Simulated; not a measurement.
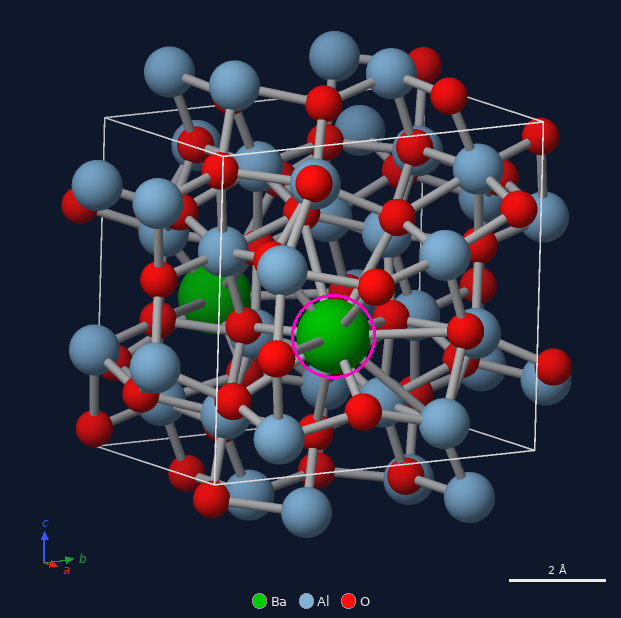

A ball-and-stick rendering, viewed slightly off an axis. Lines trace the edges of the simulation cell. Bonded atoms from the next cells complete the picture.

The composition is BaAl₁₅O₂₄.

Question: Describe the environment of the Al atoms.

Answer: Six O at about 1.8 to 2.1 Å. Some metal-metal contacts may not be counted.

Question: In how many dimensions do the bonds extend?

Answer: The bonds build a three-dimensional framework.

Starting structure: a structure listed in the Materials Project, repeated into a supercell with a point defect put in. The atoms were relaxed in a fixed cell with DFT PBEsol, scalar-relativistic, plane waves, PAW.

Timing: the PBEsol relaxation behind this (40 atoms in its input) took 88 s of wall time on 8 threads of Intel Xeon at 2.5 GHz (Skylake/Cascade Lake), with a peak memory of 1.3 GiB. The host was shared, and the program was a development build.
